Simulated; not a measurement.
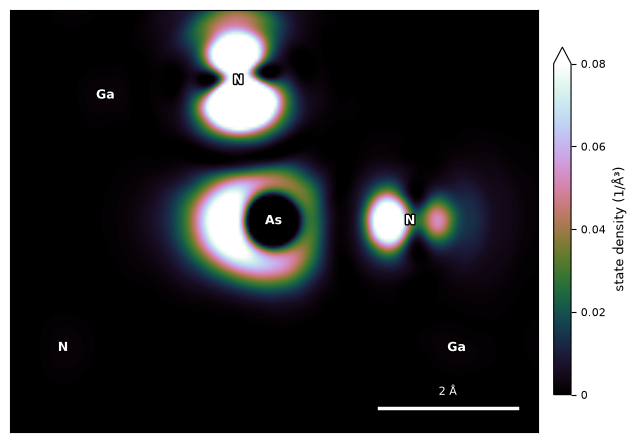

*As on an aluminium site in Al3GaN4 (64-site supercell, relaxed). Density of the Kohn–Sham states between −1.00 and −0.75 eV from the Fermi level (set midway between the highest filled and lowest empty level), scaled to one electron: a map on a plane through the defect site (centre) and two of its neighbours; periodic copies of the defect may show near the edges.*

Host space group Pm; k mesh 2×2×1, Gaussian smearing of 0.05 eV; spin-polarised. The host cell comes from a database of computed structures, not from a measurement. Periodic copies of the defect are only 8.0 Å apart, so its states may overlap. The defect started at one place with small seeded moments; other sites and spin states weren't tried.

All numbers below come from an electronic-structure code, DFT PBE, scalar-relativistic, plane waves, PAW.

In a PAW calculation such maps are meaningful between the atoms, not at the nuclei.

Question: Describe this state.

Answer: The summed density of these states is localised: about 75 % of it stands above the even share that like atoms far from the site hold, and about 80 % lies on the five atoms within 2.2 Å of the site, out of 64. The largest shares are on three N atoms 2.1 Å from the site (60 % together), the As atom at the site (20 %) and one N atom 2.0 Å from the site (under 10 %).
- Shares are sums over atomic cells sized by the Bader volumes.
- Semilocal functionals tend to spread such a state over equivalent atoms; it may sit on fewer of them in truth.
- Projected on a minimal set of atomic orbitals, a measure other than the cells, its character is N 2p (65 %) and As 4s (20 %).
- The window holds 2 spin-orbitals, filled.
- The perfect supercell's gap on this k mesh is 3.6 eV (semilocal functionals narrow gaps, and a coarse mesh can miss the band edges).

Run times: 4 timed runs behind this (inputs of 64 atoms) took 6 s to 1.8 min of wall time each, on 8 threads of Arm Neoverse V2. Launch command: `dft run input.yaml --threads 8 --pin off --max-ram 16384MiB --backend cpu --events-out ev --progress --plain --runs-dir out`. The machines were shared with other jobs. The program was a development build.
